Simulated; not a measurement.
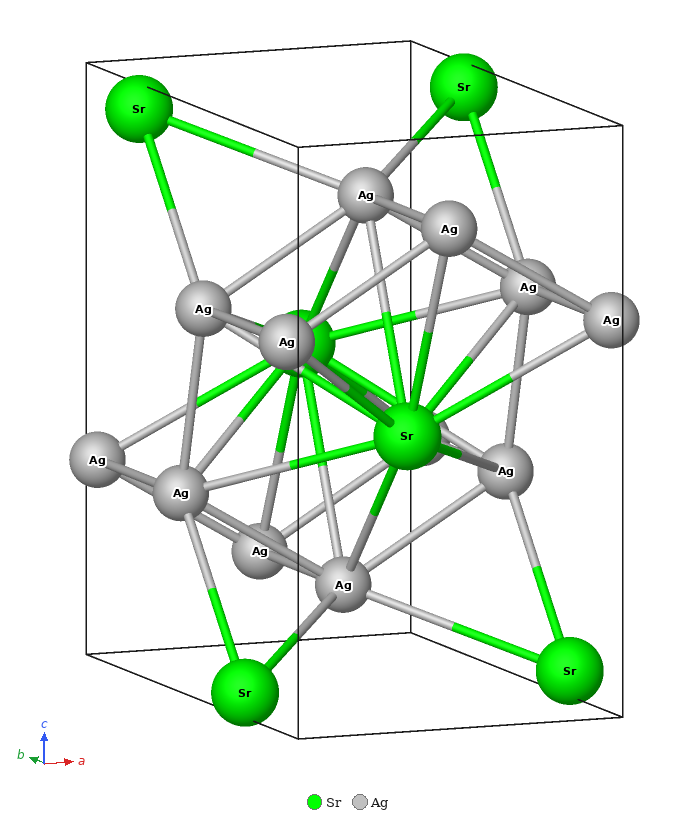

A ball-and-stick picture of a crystal structure, seen slightly off an axis. The conventional unit cell is outlined; an atom on or near a face, edge or corner is repeated at each equivalent position. Cell: a = 4.87 Å, b = 7.77 Å, c = 8.33 Å, α = 90.00°, β = 90.00°, γ = 90.00°.

Provenance: a structure as deposited in the Crystallography Open Database. Earlier steps of the study may have refined or changed the cell and positions. The program was used for an electronic-structure calculation on it.

Caption:

The structure is one of SrAg2. It is body-centred orthorhombic, space group Imma (No. 74). Counting shared atoms by their share gives 4 Sr, 8 Ag, or 12 atoms. About every Sr there are twelve Ag at about 3.4 to 3.5 Å. Each Ag atom is coordinated by six Sr and four Ag (about 3.4 to 3.5 Å to Sr, 2.8 to 3.1 Å to Ag). The bonds build a three-dimensional framework.

Theory: DFT PBE, scalar-relativistic, plane waves, PAW. Numerical settings: a cutoff energy of 420 eV, k-points about 0.15 Å⁻¹ apart, Gaussian smearing of 0.1 eV, no spin polarisation.

What is the electronic character?

No gap: in this calculation bands cross the Fermi level.

How charged are the atoms, by the Bader scheme?

Sr +1.32 e; Ag -0.66 e.

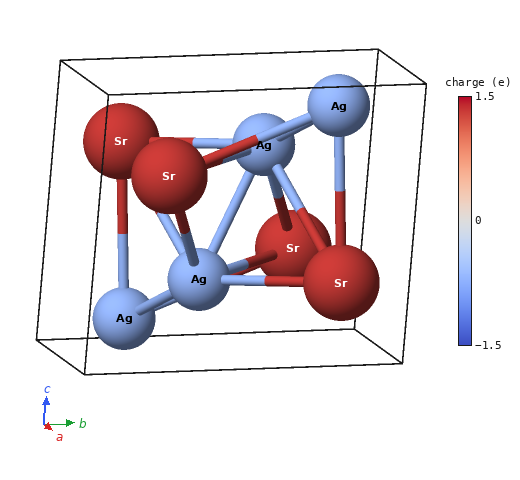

The atoms coloured by those charges. The run's cell of 6 atoms is drawn in a reduced setting, so axes and origin can differ from the first picture.

Has the structure come to rest?

Yes. All forces vanish to within 0.01 eV/Å. The pressure is 0.0 GPa, close to zero.

Run time: the PBE single point behind this (6 atoms in its input) took 11 min of wall time on one thread (processor not recorded). Launch command: `dft run input.yaml --threads 1 --pin off --max-ram 2560MiB --backend cpu --events-out ev --progress --plain --runs-dir out`. The program was a development build.
